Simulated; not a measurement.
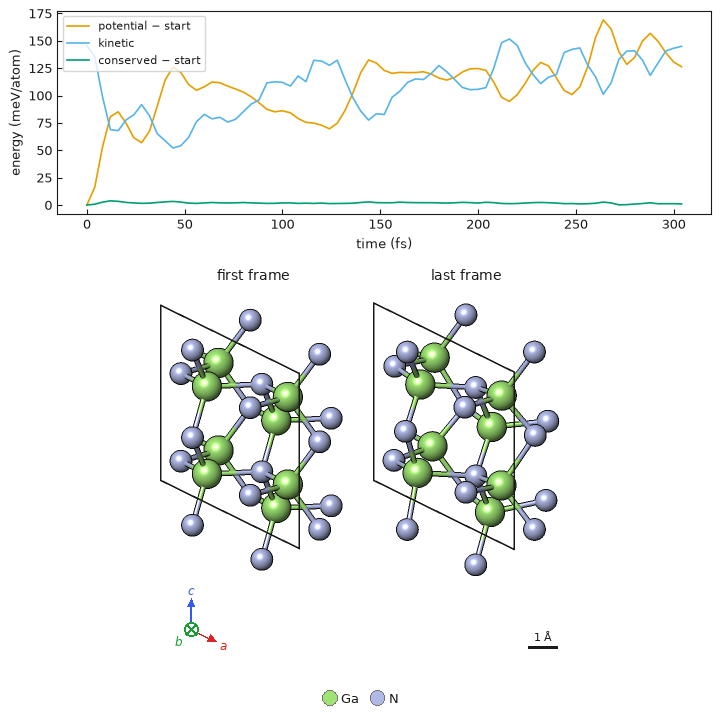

Molecular dynamics of a 16-atom cell of GaN (set up in P6_3mc), 304 fs long. Style: ball-and-stick. Shown: the reduced simulation cell, along the b axis. Bonds to atoms that aren't drawn are left out. Lengths and directions refer to the drawn axes.

All numbers below come from an electronic-structure code, DFT PBE, scalar-relativistic, plane waves, PAW. Settings: plane-wave cutoff 420 eV; k-point mesh 2 × 2 × 2; Fermi-Dirac smearing 0.103 eV; volume 1.04 times that of the reference cell; Langevin thermostat and barostat (NPT); set temperature 1200 K; time step 4 fs; friction 0.005 per fs; target pressure 0 GPa.

Input
```yaml
crystal:
  lattice:
    - [-1.6109232801, -2.7902009682, -5.2339814801]
    - [-1.6109232801, -2.7902009682, 5.2339814801]
    - [-3.2218465602, 5.5804019364, 0.0]
  atoms:
    - { symbol: Ga, position: [0.3333333333, 0.3333333333, 0.1666666667] }
    - { symbol: Ga, position: [0.3333333333, 0.3333333333, 0.6666666667] }
    - { symbol: Ga, position: [0.8333333333, 0.8333333333, 0.1666666667] }
    - { symbol: Ga, position: [0.8333333333, 0.8333333333, 0.6666666667] }
    - { symbol: Ga, position: [0.9166666667, 0.4166666667, 0.8333333333] }
    - { symbol: Ga, position: [0.9166666667, 0.4166666667, 0.3333333333] }
    - { symbol: Ga, position: [0.4166666667, 0.9166666667, 0.8333333333] }
    - { symbol: Ga, position: [0.4166666667, 0.9166666667, 0.3333333333] }
    - { symbol: "N", position: [0.1458333333, 0.5208333333, 0.1666666667] }
    - { symbol: "N", position: [0.1458333333, 0.5208333333, 0.6666666667] }
    - { symbol: "N", position: [0.6458333333, 0.0208333333, 0.1666666667] }
    - { symbol: "N", position: [0.6458333333, 0.0208333333, 0.6666666667] }
    - { symbol: "N", position: [0.7291666667, 0.6041666667, 0.8333333333] }
    - { symbol: "N", position: [0.7291666667, 0.6041666667, 0.3333333333] }
    - { symbol: "N", position: [0.2291666667, 0.1041666667, 0.8333333333] }
    - { symbol: "N", position: [0.2291666667, 0.1041666667, 0.3333333333] }
basis:
  ecutwfc: 420
kpoints:
  mp_grid: { grid: [2, 2, 2], shift: [0.5, 0.5, 0.5] }
hamiltonian:
  xc: pbe
scf:
  occupations: { method: fermi_dirac, width: 0.1034 }
  lower_state_search: "off"
  convergence: { dr2_threshold: 1.0e-07 }
output:
  forces: true
  stress: true
md:
  timestep: 4.0
  n_steps: 76
  ensemble: npt_langevin
  temperature: 1200.0
  initial_velocities: maxwell_boltzmann
  seed: 37063
  friction: 0.005
  pressure: 0.0
```

Launched with:
```bash
dft run input.yaml --threads 4 --pin off --max-ram 5120MiB --backend cpu --events-out ev --progress --plain --runs-dir out
```

### Check the integration.

The conserved quantity stays between 0 and 3.9 meV per atom of its start. A straight-line fit has a slope that amounts to −0.79 meV per atom over 304 fs (0.7 % of the mean kinetic energy), and the ripple about it is 2.4 % of the kinetic energy's fluctuation. With a drift under 2 % and a ripple under 7 %, the integration is accurate. The time step of 4 fs is long for the fastest vibrations here (lightest element nitrogen). Over the second half the temperature averages 954 K (spread ±125 K). The potential energy in the second half lies on average 125 meV per atom above the first frame. The mean pressure there is −0.8 GPa. The volume ends +4.0 % from the start.

The PBE dynamics run behind this (16 atoms in its input) needed 3.3 min on 4 threads (processor not recorded). The program was a development build.
